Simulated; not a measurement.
Run report: PtTe₂, single-point calculation

System: PtTe₂ (3 atoms in the cell).
Method: DFT PBE, scalar-relativistic, plane waves, PAW, no spin polarisation.

The structure derives from an entry of the Crystallography Open Database. It belongs to a series of runs on one base structure; here: the base's level on the hybrids' mesh.

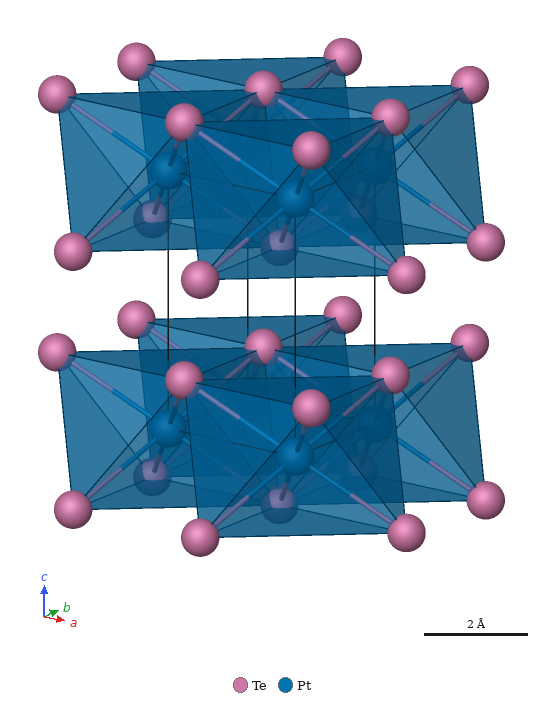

The input geometry (polyhedral view of the cell of the calculation, seen slightly off an axis; polyhedra are completed across the faces of the cell). An atom can appear more than once, as a periodic image.

**The input**
```yaml
crystal:
  lattice:
    - [4.0597560713, 0.0, 0.0]
    - [-2.0298780356, 3.515851891, 0.0]
    - [0.0, 0.0, 5.1053346822]
  atoms:
    - { symbol: Te, position: [0.3333333333, 0.6666666667, 0.2657259878] }
    - { symbol: Te, position: [0.6666666667, 0.3333333333, 0.7342740122] }
    - { symbol: Pt, position: [0.0, 0.0, 0.0] }
basis:
  ecutwfc: 420
  ecutrho_ratio: 4
kpoints:
  mp_grid: { grid: [6, 6, 4] }
hamiltonian:
  xc: pbe
scf:
  occupations: { method: gaussian, width: 0.05 }
output:
  forces: true
  stress: true
  eigenvalues: true
  populations: true
  write_density: true
  write_potential: true
  elf: true
  volumetric_format: npy
```

Launch command:
```bash
dft run input.yaml --threads 4 --pin off --max-ram 8192MiB --backend cpu --events-out ev --progress --plain --runs-dir out
```

**Output**
```
Engine: dft, aarch64-unknown-linux-gnu
Pseudopotentials: kind: paw
Pseudopotential: Te, paw, valence charge 16, recommended cutoff 420 eV (normal), Te.paw
Pseudopotential: Pt, paw, valence charge 18, recommended cutoff 420 eV (normal), Pt.paw
Functional definition: PBE
  parameter kappa = 0.804
  parameter beta = 0.06672455060314922
  exchange = pbe_x(kappa = kappa, mu = beta*pi^2/3)
  correlation = pbe_c(beta = beta)
Crystal: 3 atoms, lattice volume = 72.871 Å³
Basis set: ecut = 420 eV, 1409 PW (Γ), exchange–correlation on 60×60×72 points (8 copies of the dense FFT grid, shifted against one another)
Bands: 30, of which v1, the nominal top of the filled ones, is band 25 counted from 1 (24 counted from 0)
Symmetry: 12 space group operations
Space group: P-3m1 (ITA 164), of the structure as read, at distance tolerance 4.2e-5 Å
k-points: 24 of 144
Non-local potential: Te, projectors of the file, l = 0: 2, l = 1: 2, l = 2: 2, l = 3: 2
Non-local potential: Pt, projectors of the file, l = 0: 3, l = 1: 2, l = 2: 2, l = 3: 1
PAW form: soft (Blöchl's): semilocal exchange-correlation on the pseudo side does not see the compensation charge
PAW one-centre angular grid: Te, 590 points (default); XC on 64 Gauss nodes
PAW one-centre angular grid: Pt, 590 points (default); XC on 64 Gauss nodes
Initial density: superposition of atomic densities (neutral atoms: chi_scale 0, normalization atom), corrected by the library's trained network
Initial wavefunctions: pseudopotential atomic-orbital guess
Functional: x = pbe(κ = 0.804, μ = 0.2195149727645171), c = pbe(β = 0.06672455060314922)
SCF iter   1: F=—  HF=-26484.047909 eV  |F-HF|=—  |Δ(HF+E_count)|=         —  Δρ=3.45e-3  dr2=7.91e-3  ethr=1.77e-3  ⟨swp⟩=6.4  Hψ=3132  notcnv=0
preconditioner: auto → Resta (q_TF=auto, 2.562 Å⁻¹)  ε∞=6.2  [insulator: Δε(μ)=0.146 eV  Ē_g=8.960 eV  σ=0.050 eV  W_gap=0.83  n_scr=22 (ndim 8)  ℏωp=20.4 eV  f_vac=0.010  D(μ)=0.60/eV (n_scr^D=0)  ε∞_Penn≈6.2]
SCF iter   2: F=—  HF=-26484.046928 eV  |F-HF|=—  |Δ(HF+E_count)|=   9.81e-4  Δρ=1.31e-3  dr2=1.37e-3  ethr=1.58e-5  ⟨swp⟩=2.0  Hψ=1174  notcnv=0
SCF iter   3: F=—  HF=-26484.046963 eV  |F-HF|=—  |Δ(HF+E_count)|=   3.46e-5  Δρ=7.18e-4  dr2=2.77e-4  ethr=2.74e-6  ⟨swp⟩=2.1  Hψ=795  notcnv=0
SCF iter   4: F=—  HF=-26484.047040 eV  |F-HF|=—  |Δ(HF+E_count)|=   7.74e-5  Δρ=9.27e-5  dr2=4.48e-6  ethr=5.54e-7  ⟨swp⟩=2.0  Hψ=931  notcnv=0
SCF iter   5: F=—  HF=-26484.047054 eV  |F-HF|=—  |Δ(HF+E_count)|=   1.38e-5  Δρ=2.95e-5  dr2=6.11e-7  ethr=8.97e-9  ⟨swp⟩=2.0  Hψ=962  notcnv=0
SCF iter   6: F=-26484.047055 eV  HF=-26484.047055 eV  |F-HF|=1.99e-8  |Δ(HF+E_count)|=   7.69e-7  Δρ=6.29e-6  dr2=3.44e-8  ethr=2.00e-10  ⟨swp⟩=13.7  Hψ=5503  notcnv=0
SCF 1 converged in 6 iterations: F = -26484.047055 eV  dr2 = 3.44e-8
  greatest PAW one-centre occupation: 1.000 electrons in one spin orbital (limit 2), on the Pt atom at site 2 (counted from 0), in its partial waves of l = 0
```

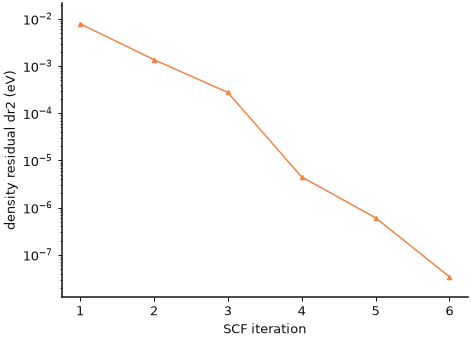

Convergence of the self-consistent field: density residual dr2 against the SCF iteration. The residual falls at every step.

```
SCF converged after 6 iterations
Free energy (F): -26484.047055 eV
Harris-Foulkes:  -26484.047055 eV  (|F-HF|=1.99e-8)
Internal energy: -26484.046287 eV  (E = F + TS)
E sigma→0 (E₀):  -26484.046671 eV
Entropy (-TS):   -0.000768 eV (-0.256 meV/atom)
Fermi energy:    13.901905 eV
--- Per-component energies (eV) ---
  E_band       = -691.199813
  E_kinetic    = 1001.353711
  E_local      = -4372.290256  (includes V_loc(G=0)·N_el)
  E_nonlocal   = -421.418754
  E_hartree    = 2331.929450
  E_xc         = -511.882492
  E_vxc        = -513.231462  (∫ρ·V_xc dr)
  E_paw        = -18779.269302  (= ΣΔE_a)
  E_vpaw       = -1049.464859  (= ΣTr[D̂ρ^β])
  E_aug_tail   = -0.000143  (compensation charges beyond the density's cutoff)
  E_ewald      = -5732.468501
  E_smearing   = -0.000768  (= −TS)
  E_closure    = -0.000000  (closes the sum)
  Σ components = -26484.047055   (vs F -26484.047055, Δ=0.00e0)
--- Forces (eV/Å), atoms counted from 1 ---
  atom   1  Te    -0.00000000     0.00000000    -0.07127113
  atom   2  Te     0.00000000    -0.00000000     0.07127113
  atom   3  Pt     0.00000000    -0.00000000    -0.00000000
  max |Σ_I F_I| component: 1.16e-18 eV/Å
--- Stress (GPa, compression-positive) ---
        3.254038      -0.000000      -0.000000
       -0.000000       3.254038       0.000000
       -0.000000       0.000000       3.856162
  P = ⅓ Tr σ = 3.4547 GPa (34.547 kbar)
--- Band table (eV; the first three rows and the last of 24) ---
  k-point 0: bands = ["-85.1739", "-39.4346", "-39.4346", "-39.3454", "-23.6817", "-23.6817", "-23.6694", "-23.6626", "-23.6598", "-23.6598", "-23.6590", "-23.6590", "-23.6519", "-23.6519", "-0.1522", "3.4200", "7.1859", "8.2551", "8.2551", "10.2115", "10.2115", "11.2595", "13.4036", "13.4036", "14.6862", "14.6862", "15.4797", "16.5133", "18.0629", "19.8769"]
  k-point 1: bands = ["-85.1739", "-39.4346", "-39.4346", "-39.3454", "-23.6794", "-23.6794", "-23.6690", "-23.6641", "-23.6641", "-23.6628", "-23.6564", "-23.6564", "-23.6526", "-23.6526", "0.1639", "2.4957", "8.3136", "8.3136", "8.3236", "10.1874", "10.1874", "11.3423", "12.9103", "12.9103", "14.0693", "15.4087", "15.4087", "17.0660", "19.0128", "19.4727"]
  k-point 2: bands = ["-85.1739", "-39.4346", "-39.4346", "-39.3454", "-23.6760", "-23.6760", "-23.6687", "-23.6678", "-23.6678", "-23.6631", "-23.6561", "-23.6561", "-23.6527", "-23.6527", "0.8989", "1.3317", "8.3749", "8.3749", "9.5309", "10.1679", "10.1679", "11.6560", "12.5019", "12.5668", "12.5668", "16.1191", "16.1191", "18.1302", "18.8895", "18.8895"]
  k-point 23: bands = ["-85.1738", "-39.4367", "-39.4367", "-39.3451", "-23.6743", "-23.6735", "-23.6735", "-23.6618", "-23.6580", "-23.6580", "-23.6576", "-23.6576", "-23.6573", "-23.6570", "2.1992", "2.1992", "7.8247", "7.8247", "8.1178", "9.6307", "9.9531", "9.9531", "10.4845", "11.2240", "11.2240", "16.5481", "16.5481", "19.7440", "20.7781", "20.7940"]
--- Löwdin populations: 3 sites ---
  site symbol       q [e]
     0     Te     15.9692
     1     Te     15.9692
     2     Pt     17.7985
  spilling = 0.005263 (of n_electrons = 50.000000)
```

**File populations.tsv**
```
# site	symbol	l	j	q
# orbitals = lowdin
# n_electrons = 50.000000
# spilling = 0.005263
0	Te	0_5S	-	1.887093
0	Te	1_5P	-	4.083052
0	Te	2_4D	-	9.999029
1	Te	0_5S	-	1.887093
1	Te	1_5P	-	4.083052
1	Te	2_4D	-	9.999029
2	Pt	0_5S	-	1.983322
2	Pt	0_6S	-	0.852531
2	Pt	1_5P	-	5.997832
2	Pt	2_5D	-	8.964797
```

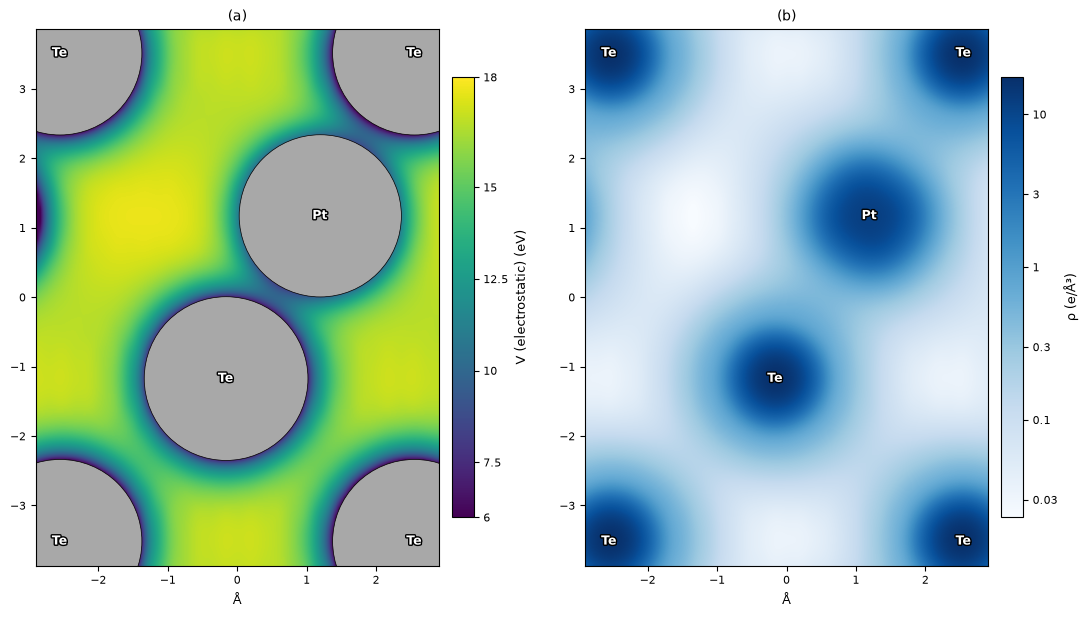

(a) electrostatic potential (local pseudopotential plus Hartree) felt by an electron; (b) valence electron density on the (110) plane of the conventional cell. Grey discs, where drawn, cover atomic cores. The section cuts through Te and Pt sites. Te–Pt (2.71 Å): ρ at the midpoint is about 0.48 e/Å³. Away from the nuclei the density in this plane falls to 0.02 e/Å³ at its lowest. Outside the cores the potential energy rises away from the atoms and is highest about 2.4 Å from the nearest atoms; outside the discs it spans about 11 eV, and its zero is arbitrary. Core electrons are frozen (PAW), so the fields are smoothed inside the atomic spheres.

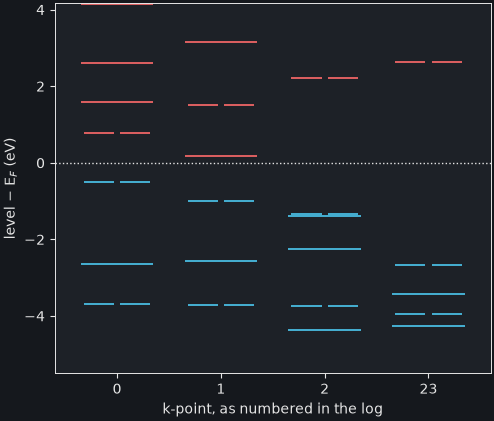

Kohn–Sham levels near the Fermi level (dotted) at the few k-points that the log prints; levels within 0.02 eV of each other stand side by side. The system is metallic on the full mesh.

**Summary**

```csv
quantity,value
outcome,converged
space group (tolerance 0.01 Å),P-3m1 (164)
electrons treated,50
free energy,−26484.0471 eV
Fermi energy,13.902 eV
gap on the k-point mesh,none (metallic)
pressure,3.45 GPa
largest force (length of the vector),0.071 eV/Å
hardware,"4 threads of Arm Neoverse V1, 24 GiB of memory available, shared host"
wall time,1.2 s (CPU time 3.9 s)
peak memory,0.4 GiB
```

**Notes**

Spin–orbit coupling is left out, which matters for Pt.
